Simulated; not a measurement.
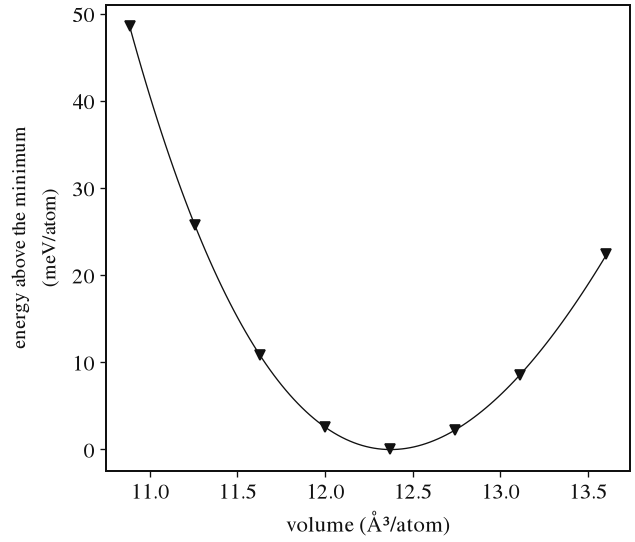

The picture above shows the energy above the minimum against volume.

Computed with an electronic-structure code: third-order Birch-Murnaghan fit to density functional energies at scaled volumes of the given relaxed cell, shape and atoms relaxed at each volume (as far as symmetry leaves them free); energies count from the fitted minimum; plane waves with PAW datasets, Γ-centred k mesh. Level: PBE, no spin polarisation.

**For which of these solids was it computed?**
A. GaBi, F-43m (No. 216)
B. Na₂S, Fm-3m (No. 225)
C. NaMgF₃, Pm-3m (No. 221)

C, NaMgF₃: energy above the minimum from 0.0 meV/atom to 48.6 meV/atom, V0 12.37 Å³/atom, B0 69.2 GPa. The others give: GaBi, energy above the minimum from 0.0 meV/atom to 67.5 meV/atom, V0 33.56 Å³/atom, B0 35.9 GPa; Na₂S, energy above the minimum from 0.0 meV/atom to 37.4 meV/atom, V0 23.61 Å³/atom, B0 28.1 GPa.

Timing: 24 of the runs behind this (inputs of 2 to 5 atoms) took 1.5 to 46 s of wall time each (median 2.5 s), on one thread of Arm Neoverse V1 or Arm Neoverse V2. The hosts were shared, so the times are rough. The program was a development build.
